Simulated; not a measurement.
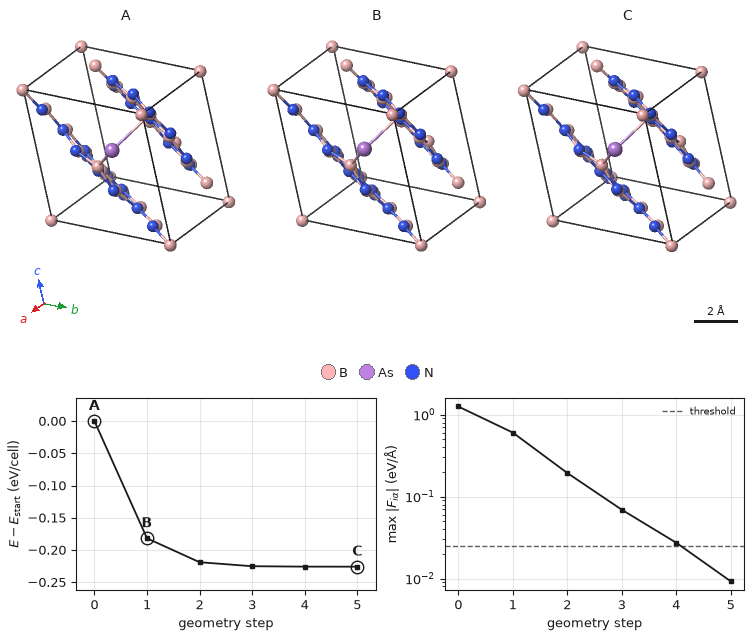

Frames of a relaxation of a defect cell of composition B24AsN23 (cell charge +1) (coarse preliminary run), marked on the history of the run. Style: ball-and-stick. Shown: the cell of the calculation, slightly off an axis.

Case: As on a N site (a), charge +1, atoms relaxed at the host's cell.

All numbers below come from DFT PBE+D3(BJ), scalar-relativistic, plane waves, PAW. Set-up: plane-wave cutoff 420 eV; k-point mesh 1 × 1 × 1; occupations gaussian; smearing width 0.01 eV; collinear spin; atoms relaxed in a fixed cell; force threshold 0.025 eV/Å; at most 45 steps.

### Describe the path.

The largest moves, 0.14 Å, are those of B atoms. By element the largest moves are B 0.14 Å, N 0.09 Å, As 0.07 Å. The lattice vectors keep their values. Among the contacts that change: As–B 2.461 → 2.356 Å, As–B 1.913 → 1.930 Å, As–B 1.903 → 1.920 Å, B–N 1.436 → 1.421 Å. Among the angles between lasting bonds that change: B–As–B 94.6° → 97.9°, B–As–B 120.8° → 118.4°, B–As–B 123.1° → 120.8°. Over 5 geometry steps the energy falls by 0.226 eV per cell of the calculation. The largest force component goes from 1.3 to 0.0093 eV/Å. Cost: 46 s on 4 threads of Arm Neoverse N1 (shared host), peak memory 0.78 GiB. From step 0 to 1: B atoms move most (0.11 Å), energy −0.182 eV per cell of the calculation. From step 1 to 5: an N atom moves most (0.08 Å), energy −44.0 meV per cell of the calculation.

```json
{"step": "0", "E − E(0), meV/atom": "0.00", "largest force component, eV/Å": "1.2569"}
{"step": "1", "E − E(0), meV/atom": "-3.79", "largest force component, eV/Å": "0.6043"}
{"step": "2", "E − E(0), meV/atom": "-4.56", "largest force component, eV/Å": "0.1944"}
{"step": "3", "E − E(0), meV/atom": "-4.69", "largest force component, eV/Å": "0.0692"}
{"step": "4", "E − E(0), meV/atom": "-4.70", "largest force component, eV/Å": "0.0274"}
{"step": "5", "E − E(0), meV/atom": "-4.71", "largest force component, eV/Å": "0.0093"}
```

Limits of the set-up: the periodic images lie only 7.9 Å apart, so the values are limited by the cell's size; the cell is charged, on a uniform background, and energies carry no finite-size correction.
